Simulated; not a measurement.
System: AgI, space group P6_3mc (No. 186).

Starting cell:
```yaml
crystal:
  lattice:
    - [4.58000, 0.00000, 0.00000]
    - [-2.29000, 3.96640, 0.00000]
    - [0.00000, 0.00000, 7.51000]
  atoms:
    - { symbol: Ag, position: [0.33333, 0.66667, 0.00000] }
    - { symbol: Ag, position: [0.66667, 0.33333, 0.50000] }
    - { symbol: I, position: [0.33333, 0.66667, 0.37500] }
    - { symbol: I, position: [0.66667, 0.33333, 0.87500] }
```

Input of one of the runs behind the figure:
```
crystal:
  lattice:
    - [4.5800015808, 0.0, 0.0]
    - [-2.2900007904, 3.9663977183, 0.0]
    - [0.0, 0.0, 7.51]
  atoms:
    - { symbol: Ag, position: [0.3333333333, 0.6666666667, 0.0] }
    - { symbol: Ag, position: [0.6666666667, 0.3333333333, 0.5] }
    - { symbol: I, position: [0.3333333333, 0.6666666667, 0.375] }
    - { symbol: I, position: [0.6666666667, 0.3333333333, 0.875] }
kpoints:
  mp_grid: { grid: [8, 8, 4] }
  band_path:
    path:
      - [0.0, 0.0, 0.0]
      - [0.5, 0.0, 0.0]
      - [0.3333333333, 0.3333333333, 0.0]
      - [0.0, 0.0, 0.0]
      - [0.0, 0.0, 0.5]
      - [0.5, 0.0, 0.5]
      - [0.3333333333, 0.3333333333, 0.5]
      - [0.0, 0.0, 0.5]
      - [0.5, 0.0, 0.5]
    npoints: 8
scf:
  occupations: { method: fermi_dirac, width: 0.02 }
hamiltonian:
  xc: lda
  pseudopotentials: { kind: all_electron, datasets: crystal }
output:
  forces: true
  stress: true
  eigenvalues: true
  efg: { contact_densities: true }
```

Command:
```bash
dft run input.yaml --threads 1 --pin off --max-ram 4096MiB --backend cpu --events-out ev --progress --plain --runs-dir out
```

How it was computed, with an electronic-structure code: periodic Kohn-Sham DFT of a crystal at fixed atoms, scaled to the stated factor times the given cell; pressure positive in compression. Level: LDA.

```csv
setting,value
method,all-electron PAW
relativity,scalar
k mesh,8×8×4
occupations,Fermi–Dirac
smearing width,0.02 eV
nucleus,Gaussian
```

V(given) is 34.11 Å³/atom.

What does the calculation give for the pressure and largest field gradient Vzz against V/V(given)? The V/V(given) takes the values 0.94, 0.98, 1.00, 1.01, 1.04.

The pressure falls from −0.105 GPa at V/V(given) 0.94 to −3.245 GPa at 1.04. The largest field gradient Vzz falls from 0.455 1e21 V/m² at V/V(given) 0.94 to 0.352 1e21 V/m² at 1.04.

| V/V(given) | pressure (GPa) | largest field gradient Vzz (1e21 V/m²) |
| --- | --- | --- |
| 0.94 | −0.105 | 0.455 |
| 0.98 | −1.621 | 0.411 |
| 1.00 | −2.238 | 0.390 |
| 1.01 | −2.517 | 0.380 |
| 1.04 | −3.245 | 0.352 |

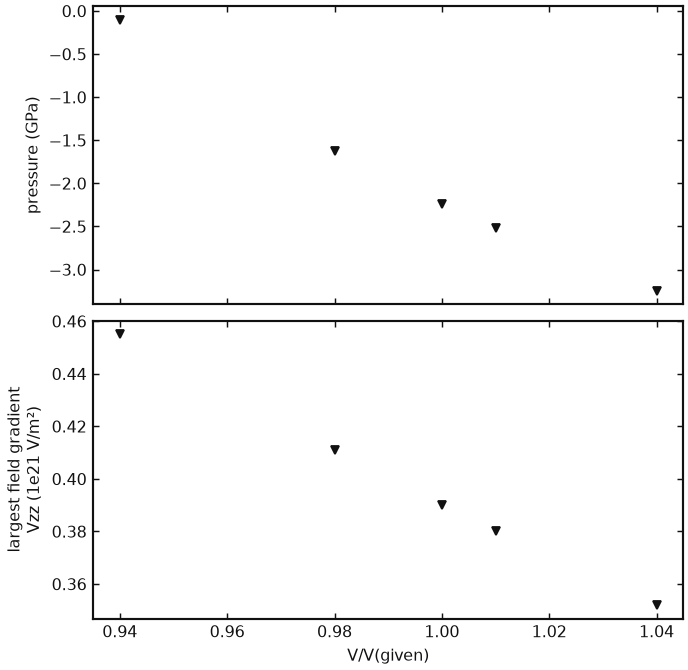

Caveats: field gradient without spin-orbit coupling on heavy atoms; no spin-orbit coupling on heavy atoms; the volumes run don't bracket the minimum of the energy, so any equilibrium value is extrapolated; the atomic fractions, and in a volume scan the shape, are frozen while scaling, which makes layered, chain and framework solids too stiff.

Timing: 5 timed runs behind this (inputs of 4 atoms) took 25 to 79 s of wall time each (median 28 s), on one thread of Arm Neoverse V1. The hosts were shared, and the program was a development build.
